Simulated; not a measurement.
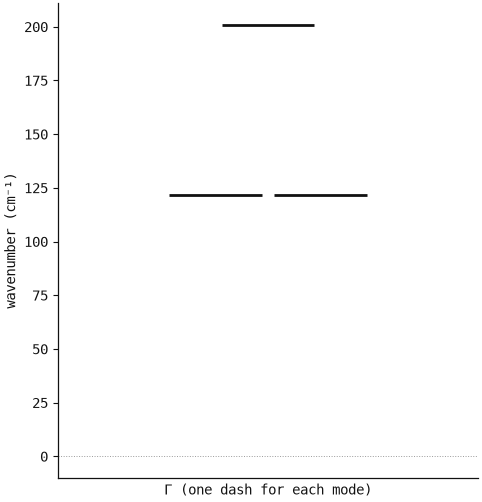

Plotted: zone-centre optical phonon frequencies (the three acoustic modes are left out) for Ir, space group P6_3/mmc (No. 194).

Starting cell:
```
Ir
1.0
     2.72132    0.00000    0.00000
    -1.36066    2.35673    0.00000
     0.00000    0.00000    4.41002
Ir
2
Direct
  0.66667 0.33333 0.75000
  0.33333 0.66667 0.25000
```

Calculation: harmonic phonon frequencies at the zone centre with atoms at rest in the given cell, without the long-range term of polar modes, the three translations left out, imaginary frequencies are negative; plane waves with PAW datasets, Γ-centred k mesh. Level: PBEsol, no spin polarisation.

wave cutoff 420 eV; k mesh 18×18×10; occupations Fermi–Dirac; smearing width 0.15 eV; pressure 0 GPa; phonon method linear response.

This calculation gives: highest mode 200.9 cm⁻¹ and lowest optical mode 121.7 cm⁻¹.

Now the cell is compressed by 2.0 % in volume, to 13.86 Å³/atom, with shape and atoms relaxed (pressure 8 GPa against 0). How do these quantities change?

The highest mode rises from 200.9 to 212.6 cm⁻¹ (+5.8 %) and the lowest optical mode rises from 121.7 to 126.4 cm⁻¹ (+3.9 %). The shift of the highest mode amounts to a Grüneisen parameter of 2.82.

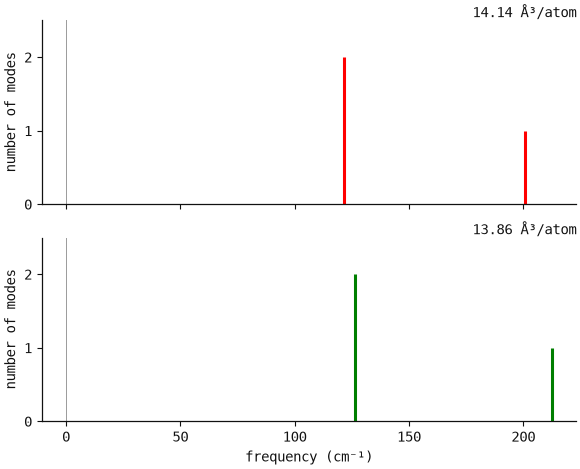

The two results together.

For both, limits of the calculation: metal sensitive to the k mesh.

Cost: two timed runs behind this (PBEsol phonon) took 64 s of wall time each, on one thread of Intel Xeon Platinum 8488C (Sapphire Rapids). Launch command: `dft run input.yaml --threads 1 --pin off --max-ram 3072MiB --backend cpu --events-out ev --progress --plain --runs-dir out`. The hosts were shared, so the times are rough. The program was a development build.
